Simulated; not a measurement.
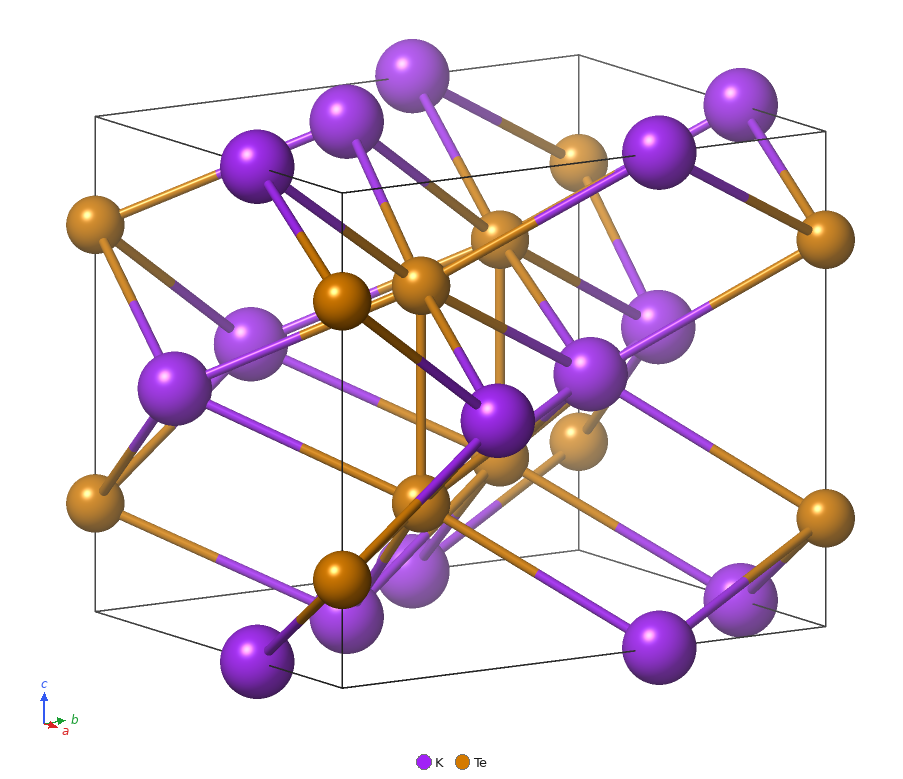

View slightly off an axis, drawn as a ball-and-stick model. Thin lines show the conventional unit cell, with boundary atoms drawn in all their periodic places. Cell: a = 9.69 Å, b = 9.69 Å, c = 6.50 Å, α = 90.00°, β = 90.00°, γ = 120.00°.

Where the cell comes from: a structure as deposited in the Crystallography Open Database, scaled to 100.9 % of the listed volume. No relaxation was applied. It went into a calculation with the program.

Question: What is this?

Answer: Chemical formula KTe. It belongs to space group P-62m (No. 189) and has a primitive hexagonal lattice. Counting shared atoms by their share gives 6 K, 6 Te, or 12 atoms. Around each K lie six Te at about 3.6 to 3.7 Å. About every Te there are six K and one Te (about 3.6 to 3.7 Å to K, 2.8 Å to Te). With all bonds counted the structure is a three-dimensional framework. Leaving out the bonds to K, what remains is separate Te2 groups.

The calculation used an electronic-structure code, DFT, PAW plane waves, r2SCAN, with plane waves up to 500 eV, k-point mesh 3×3×4, cold smearing of 0.015 eV, no spin polarisation.

Question: What is the band gap, if any?

Answer: A semiconductor at this level, with a gap of 0.45 eV on the k-mesh.

Question: What charge does Bader's analysis assign to each element?

Answer: K +0.81 e; Te -0.81 e.

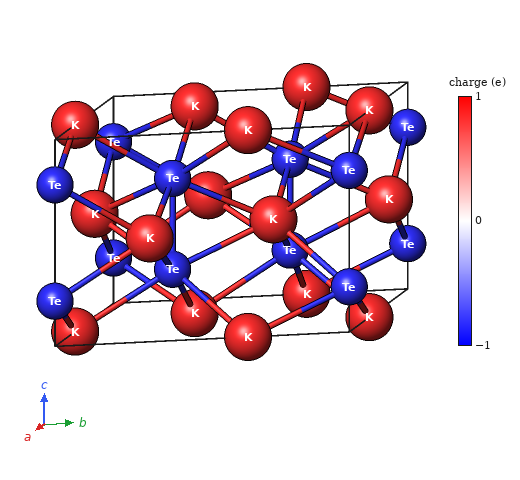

The atoms coloured by those charges. The run's cell of 12 atoms is drawn.

Question: Is the structure relaxed at this level of theory?

Answer: No. The largest force is 0.33 eV/Å, on Te. The pressure is -0.4 GPa, so the cell would contract.

Run time: the run behind this (12 atoms in its input) took 4.1 min (wall time) on one thread (processor not recorded). The program was a development build.
